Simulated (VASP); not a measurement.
**Geometry relaxation of Ti$_{2}$CS (part 2 of 4)**

Continued. System: Ti$_{2}$CS (8 atoms in the cell). Method: Kohn-Sham DFT of a periodic cell, PBEsol, VASP PAW PBE potentials, recommended, no spin polarisation (VASP 6.6.1); cutoff 600 eV, 15×15×4 k-mesh, methfessel-paxton of 0.1 eV. The structure derives from an entry of the Crystallography Open Database.

Geometry of the input (Å; fractional positions):
```
3.2100  0.0000  0.0000
-1.6050  2.7799  0.0000
0.0000  0.0000  11.2000
Ti 0.3333  0.6667  0.0990
Ti 0.6667  0.3333  0.5990
Ti 0.3333  0.6667  0.4010
Ti 0.6667  0.3333  0.9010
C  0.0000  0.0000  0.0000
C  0.0000  0.0000  0.5000
S  0.6667  0.3333  0.2500
S  0.3333  0.6667  0.7500
```

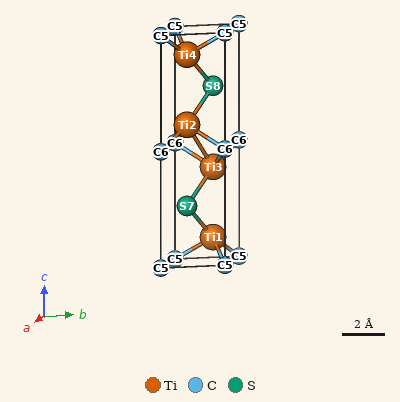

Fig. 1: The starting structure (ball-and-stick view of the cell of the calculation, seen slightly off an axis; atoms are numbered from 1 in the order of the input). An atom can appear more than once, as a periodic image.

Parts of OUTCAR, continued:
```
 Subroutine IBZKPT returns following result:
 ===========================================

 Found     81 irreducible k-points:

 Following reciprocal coordinates:
            Coordinates               Weight
  0.000000  0.000000  0.000000      1.000000
  0.066667  0.000000  0.000000      6.000000
  0.133333  0.000000  0.000000      6.000000
  0.200000  0.000000  0.000000      6.000000
  0.266667  0.000000  0.000000      6.000000
  0.333333  0.000000  0.000000      6.000000
  0.400000  0.000000  0.000000      6.000000
  0.466667  0.000000  0.000000      6.000000
  0.066667  0.066667  0.000000      6.000000
  0.133333  0.066667  0.000000     12.000000
  0.200000  0.066667  0.000000     12.000000
  0.266667  0.066667  0.000000     12.000000
  0.333333  0.066667  0.000000     12.000000
  0.400000  0.066667  0.000000     12.000000
  0.466667  0.066667  0.000000      6.000000
  0.133333  0.133333  0.000000      6.000000
  0.200000  0.133333  0.000000     12.000000
  0.266667  0.133333  0.000000     12.000000
  0.333333  0.133333  0.000000     12.000000
  0.400000  0.133333  0.000000     12.000000
  0.200000  0.200000  0.000000      6.000000
  0.266667  0.200000  0.000000     12.000000
  0.333333  0.200000  0.000000     12.000000
  0.400000  0.200000  0.000000      6.000000
 [... further k-points ...]
   k-points           NKPTS =     81   k-points in BZ     NKDIM =     81   number of bands    NBANDS=     40
   number of dos      NEDOS =    301   number of ions     NIONS =      8
   total plane-waves  NPLWV =  70560
   dimension x,y,z NGX =    28 NGY =   28 NGZ =   90
   dimension x,y,z NGXF=    56 NGYF=   56 NGZF=  180
   ions per type =               4   2   2
   NGX,Y,Z   is equivalent  to a cutoff of  14.50, 14.50, 13.36 a.u.
   NGXF,Y,Z  is equivalent  to a cutoff of  29.00, 29.00, 26.72 a.u.
 SYSTEM =  unknown system
   PREC   = accura    normal or accurate (medium, high low for compatibility)
   ISTART =      0    job   : 0-new  1-cont  2-samecut
   ICHARG =      2    charge: 1-file 2-atom 10-const
   ISPIN  =      1    spin polarized calculation?
   LNONCOLLINEAR =      F non collinear calculations
   LSORBIT =      F    spin-orbit coupling
   LASPH  =      T    aspherical Exc in radial PAW
   ENCUT  =  600.0 eV  44.10 Ry    6.64 a.u.   6.41  6.41 22.37*2*pi/ulx,y,z
   NELM   =     80;   NELMIN=  2; NELMDL= -5     # of ELM steps
   EDIFF  = 0.1E-05   stopping-criterion for ELM
   LREAL  =      F    real-space projection
   EDIFFG = -.1E-01   stopping-criterion for IOM
   NSW    =     90    number of steps for IOM
   IBRION =      2    ionic relax: 0-MD 1-quasi-New 2-CG
   NFREE  =      1    steps in history (QN), initial steepest desc. (CG)
   ISIF   =      3    stress and relaxation
   ISYM   =      2    0-nonsym 1-usesym 2-fastsym
   POTIM  = 0.5000    time-step for ionic-motion
   TEBEG  =    0.0;   TEEND  =   0.0 temperature during run
   PSTRESS=    0.0 pullay stress
   NELECT =      68.0000    total number of electrons
   NUPDOWN=      -1.0000    fix difference up-down
   EMIN   =  10.00;   EMAX   =-10.00  energy-range for DOS
   EFERMI =   0.00;   METHOD = LEGACY
   ISMEAR =     1;   SIGMA  =   0.10  broadening in eV -4-tet -1-fermi 0-gaus
   EFERMI_NEDOS =   21; number of points for ismear=-14 and -15
   IALGO  =     38    algorithm
   IMIX   =      4    mixing-type and parameters
     AMIX     =   0.40;   BMIX     =  1.00
     AMIX_MAG =   1.60;   BMIX_MAG =  1.00
  volume/ion in A,a.u.               =      12.49        84.31
  Fermi-wavevector in a.u.,A,eV,Ry     =   1.439875  2.720970 28.208156  2.073241
  Thomas-Fermi vector in A             =   2.558682
   LORBIT       =      0    0 simple, 1 ext, 2 COOP (PROOUT), +10 PAW based schemes
   GGA     = PS    functional components
   LHFCALC =     F    Hartree Fock is set to
   AEXX    =    0.0000 exact exchange contribution
   IVDW    =     0    specifies the selected vdW correction
   LEPSILON=     F    determine dielectric tensor
   LRPA    =     F    only Hartree local field effects (RPA)
 conjugate gradient relaxation of ions
 non-spin polarized calculation
 Methfessel and Paxton  Order N= 1 SIGMA  =   0.10
  energy-cutoff  :      600.00
  volume of cell :       99.94
 maximum number of plane-waves:      3366
 NGX is ok and might be reduce to    28
   NGX = 13   NGY = 13   NGZ = 45

--------------------------------------- Ionic step        1  -------------------------------------------

 number of electron      68.0000002 magnetization

 Free energy of the ion-electron system (eV)
  ---------------------------------------------------
  ext. energy  EPLUGINS =         0.00000000
  ---------------------------------------------------
  free energy    TOTEN  =       -72.40423991 eV

  energy without entropy =      -72.40448538  energy(sigma->0) =      -72.40432174

 E-fermi :   9.8261     XC(G=0): -12.2788     alpha+bet :-17.3440

 val. band max:        9.8146787708   @ k =   0.1333   0.1333   0.0000
 cond. band min:       9.8268653817   @ k =   0.1333   0.1333   0.0000
 fundamental gap:      0.0121866109
 Fermi energy:         9.8260631657

 k-point     1 :       0.0000    0.0000    0.0000
  band No.  band energies     occupation
      1     -47.1407      2.00000
      2     -47.1366      2.00000
      3     -47.0696      2.00000
      4     -47.0655      2.00000
      5     -23.7615      2.00000
      6     -23.6985      2.00000
      7     -23.4203      2.00000
      8     -23.3868      2.00000
      9     -23.3868      2.00000
     10     -23.3820      2.00000
     11     -23.3820      2.00000
     12     -23.3536      2.00000
     13     -23.3249      2.00000
     14     -23.3249      2.00000
     15     -23.3200      2.00000
     16     -23.3200      2.00000
     17      -5.4353      2.00000
     18      -5.2413      2.00000
     19      -1.6870      2.00000
     20      -0.9710      2.00000
     21       2.7040      2.00000
     22       5.0533      2.00000
     23       5.1878      2.00000
     24       6.1495      2.00000
     25       6.1495      2.00000
     26       6.7538      2.00000
     27       6.7538      2.00000
     28       7.5243      2.00000
     29       7.5243      2.00000
     30       8.0679      2.00000
     31       9.2371      2.00000
     32       9.2371      2.00000
     33       9.6121      2.00993
     34       9.6854      2.06305
     35       9.6854      2.06305
     36       9.8829      0.18977
     37       9.8829      0.18977
     38      10.7034     -0.00000
     39      10.7034     -0.00000
     40      10.8651     -0.00000

 k-point     2 :       0.0667    0.0000    0.0000
  band No.  band energies     occupation
      1     -47.1388      2.00000
      2     -47.1348      2.00000
      3     -47.0691      2.00000
      4     -47.0650      2.00000
      5     -23.7574      2.00000
      6     -23.6954      2.00000
      7     -23.4370      2.00000
      8     -23.4035      2.00000
      9     -23.3912      2.00000
     10     -23.3864      2.00000
     11     -23.3824      2.00000
     12     -23.3449      2.00000
     13     -23.3342      2.00000
     14     -23.3283      2.00000
     15     -23.3254      2.00000
     16     -23.3205      2.00000
     17      -5.3760      2.00000
     18      -5.1910      2.00000
     19      -1.6269      2.00000
     20      -0.9516      2.00000
     21       2.7826      2.00000
     22       4.9094      2.00000
     23       5.2547      2.00000
     24       6.0714      2.00000
     25       6.1744      2.00000
     26       6.7754      2.00000
     27       6.8493      2.00000
     28       7.2256      2.00000
     29       7.4733      2.00000
     30       7.9534      2.00000
     31       8.5756      2.00000
     32       8.8645      2.00000
     33       9.5816      2.00296
     34       9.7733      1.76982
     35       9.9346     -0.06375
     36      10.0207     -0.01897
     37      10.0556     -0.00551
     38      10.6712     -0.00000
     39      10.7670     -0.00000
     40      10.8917     -0.00000

 k-point     3 :       0.1333    0.0000    0.0000
  band No.  band energies     occupation
      1     -47.1333      2.00000
      2     -47.1294      2.00000
      3     -47.0677      2.00000
      4     -47.0636      2.00000
      5     -23.7458      2.00000
      6     -23.6869      2.00000
      7     -23.4752      2.00000
      8     -23.4462      2.00000
      9     -23.4032      2.00000
     10     -23.3983      2.00000
     11     -23.3813      2.00000
     12     -23.3581      2.00000
     13     -23.3542      2.00000
     14     -23.3353      2.00000
     15     -23.3274      2.00000
     16     -23.3224      2.00000
     17      -5.2038      2.00000
     18      -5.0444      2.00000
     19      -1.4555      2.00000
     20      -0.8954      2.00000
     21       3.0078      2.00000
     22       4.5992      2.00000
     23       5.4318      2.00000
     24       5.8598      2.00000
     25       6.2373      2.00000
     26       6.5165      2.00000
     27       6.8307      2.00000
     28       6.9912      2.00000
     29       7.3232      2.00000
     30       7.5758      2.00000
     31       7.6818      2.00000
     32       8.3928      2.00000
     33       9.3713      2.00000
     34       9.5104      2.00008
     35      10.0698     -0.00305
     36      10.3909     -0.00000
     37      10.4114     -0.00000
     38      10.6408     -0.00000
     39      10.8072     -0.00000
     40      11.0762     -0.00000

 k-point     4 :       0.2000    0.0000    0.0000
  band No.  band energies     occupation
      1     -47.1250      2.00000
      2     -47.1211      2.00000
      3     -47.0659      2.00000
      4     -47.0619      2.00000
      5     -23.7297      2.00000
      6     -23.6759      2.00000
      7     -23.5254      2.00000
      8     -23.4991      2.00000
      9     -23.4198      2.00000
     10     -23.4148      2.00000
     11     -23.4027      2.00000
     12     -23.3859      2.00000
     13     -23.3747      2.00000
     14     -23.3354      2.00000
     15     -23.3313      2.00000
     16     -23.3262      2.00000
     17      -4.9360      2.00000
     18      -4.8144      2.00000
     19      -1.1999      2.00000
     20      -0.8081      2.00000
     21       3.3405      2.00000
     22       4.2972      2.00000
     23       5.3883      2.00000
     24       5.5152      2.00000
     25       5.9542      2.00000
     26       6.2993      2.00000
     27       6.5930      2.00000
     28       6.8946      2.00000
     29       6.9768      2.00000
     30       7.0982      2.00000
     31       7.3731      2.00000
     32       8.0370      2.00000
     33       9.0121      2.00000
     34       9.2059      2.00000
     35      10.2277     -0.00000
     36      10.6697     -0.00000
     37      10.6858     -0.00000
     38      10.7501     -0.00000
     39      10.8788     -0.00000
     40      11.3307     -0.00000

 k-point     5 :       0.2667    0.0000    0.0000
  band No.  band energies     occupation
      1     -47.1150      2.00000
      2     -47.1111      2.00000
      3     -47.0643      2.00000
      4     -47.0604      2.00000
      5     -23.7136      2.00000
      6     -23.6674      2.00000
      7     -23.5805      2.00000
      8     -23.5552      2.00000
      9     -23.4379      2.00000
     10     -23.4373      2.00000
     11     -23.4327      2.00000
     12     -23.4165      2.00000
     13     -23.3830      2.00000
     14     -23.3411      2.00000
     15     -23.3368      2.00000
     16     -23.3314      2.00000
     17      -4.6033      2.00000
     18      -4.5251      2.00000
     19      -0.9047      2.00000
     20      -0.6954      2.00000
     21       3.6684      2.00000
     22       4.1573      2.00000
     23       4.5625      2.00000
     24       4.8883      2.00000
     25       5.9490      2.00000
     26       6.2125      2.00000
     27       6.2966      2.00000
     28       6.8002      2.00000
     29       6.8668      2.00000
     30       6.9395      2.00000
     31       7.0506      2.00000
     32       7.8407      2.00000
     33       8.5927      2.00000
     34       8.9247      2.00000
     35      10.3990     -0.00000
     36      10.8741     -0.00000
     37      10.9785     -0.00000
     38      11.0456     -0.00000
     39      11.0481     -0.00000
     40      11.5359     -0.00000

 [... the levels of 18 k-points are left out ...]

 k-point    24 :       0.4000    0.2000    0.0000
  band No.  band energies     occupation
      1     -47.0821      2.00000
      2     -47.0784      2.00000
      3     -47.0675      2.00000
      4     -47.0638      2.00000
      5     -23.6805      2.00000
      6     -23.6655      2.00000
      7     -23.6604      2.00000
      8     -23.6342      2.00000
      9     -23.5575      2.00000
     10     -23.5430      2.00000
     11     -23.4547      2.00000
     12     -23.4329      2.00000
     13     -23.4024      2.00000
     14     -23.3944      2.00000
     15     -23.3773      2.00000
     16     -23.3668      2.00000
     17      -3.6140      2.00000
     18      -3.6096      2.00000
     19      -0.2062      2.00000
     20      -0.1989      2.00000
     21       2.9878      2.00000
     22       3.2571      2.00000
     23       4.4094      2.00000
     24       4.7234      2.00000
     25       4.8105      2.00000
     26       4.9800      2.00000
     27       5.7501      2.00000
     28       5.9402      2.00000
     29       6.3669      2.00000
     30       6.3947      2.00000
     31       6.8324      2.00000
     32       7.1775      2.00000
     33       8.9631      2.00000
     34       9.4344      2.00000
     35      10.6519     -0.00000
     36      11.0865     -0.00000
     37      11.1836     -0.00000
     38      11.3867     -0.00000
     39      11.6265     -0.00000
     40      11.7126     -0.00000

 [... further k-points ...]

------------------------ aborting loop because EDIFF is reached ----------------------------------------

  FORCE on cell =-STRESS in cart. coord.  units (eV):
  Direction    XX          YY          ZZ          XY          YZ          ZX
  --------------------------------------------------------------------------------------
  -------------------------------------------------------------------------------------
  Total       -3.9792212     -3.9792212     -2.7877553      0.0000000      0.0000000      0.0000000
  in kB      -63.7896099    -63.7896099    -44.6896041      0.0000000      0.0000000      0.0000000
  external PRESSURE =     -57.4229413 kB  Pullay stress =       0.0000000 kB

 VOLUME and BASIS-vectors are now :
 -----------------------------------------------------------------------------
  energy-cutoff  :      600.00
  volume of cell :       99.94
      direct lattice vectors                 reciprocal lattice vectors
     3.210000000  0.000000000  0.000000000     0.311526480  0.179859897  0.000000000
    -1.605000000  2.779941546  0.000000000     0.000000000  0.359719794  0.000000000
     0.000000000  0.000000000 11.200000000     0.000000000  0.000000000  0.089285714

 POSITION                                       TOTAL-FORCE (eV/Angst)
 -----------------------------------------------------------------------------------
     -0.00000      1.85329      1.10880        -0.000000     -0.000000      0.052872
      1.60500      0.92665      6.70880        -0.000000      0.000000      0.052872
     -0.00000      1.85329      4.49120        -0.000000     -0.000000     -0.052872
      1.60500      0.92665     10.09120        -0.000000     -0.000000     -0.052872
      0.00000      0.00000      0.00000         0.000000      0.000000      0.000000
      0.00000      0.00000      5.60000        -0.000000      0.000000      0.000000
      1.60500      0.92665      2.80000        -0.000000     -0.000000      0.000000
     -0.00000      1.85329      8.40000         0.000000      0.000000      0.000000
 -----------------------------------------------------------------------------------
    total drift:                                0.000000     -0.000000     -0.000000

  FREE ENERGIE OF THE ION-ELECTRON SYSTEM (eV)
  ---------------------------------------------------
  free  energy   TOTEN  =       -72.4042399134 eV

  energy  without entropy=      -72.4044853813  energy(sigma->0) =      -72.40432174
```

Timing: the PBEsol cell relaxation behind this (8 atoms in its input) needed 15 min on 2 MPI ranks of Intel Xeon Platinum 8559C (Emerald Rapids). The command was `mpirun -np 2 vasp_std > vasp.out`. The host was shared with other jobs, which can slow a run.
